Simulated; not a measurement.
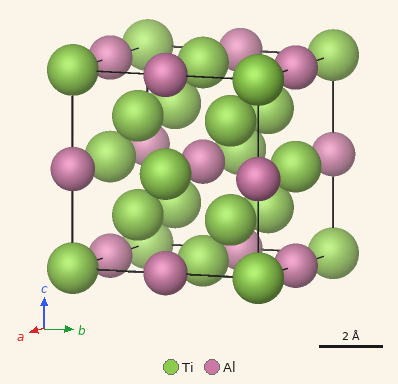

Drawn in the spheres-only manner and seen slightly off an axis. One conventional unit cell is outlined, and atoms on its boundary appear in each equivalent place. Cell: a = 6.425 Å, b = 6.425 Å, c = 6.425 Å, α = 90.00°, β = 90.00°, γ = 90.00°.

- The material is Ti3Al.
- The lattice is face-centred cubic and the space group Fm-3m (No. 225).
- The arrangement is known as D0₃ (BiF₃ or Fe₃Al type).
- With Z = 4, the cell contains 12 Ti, 4 Al.
- Al is linked to eight Ti in a cubic arrangement at about 2.8 Å. Ti takes two kinds of site: 8c with four Ti and four Al in a cubic arrangement (about 2.8 Å to Ti, 2.8 Å to Al); 4a with eight Ti in a cubic arrangement at about 2.8 Å. Some metal-metal contacts may not be counted.

Origin of the cell: a structure listed in the Materials Project. The structure drawn was relaxed with DFT r2SCAN, scalar-relativistic, plane waves, PAW.

Run time: the r2SCAN cell relaxation behind this (4 atoms in its input) took 35 s (wall time) on one thread of Intel Xeon 6975P-C (Granite Rapids), with a peak memory of 0.68 GiB. The host was shared with other jobs. The program was a development build.
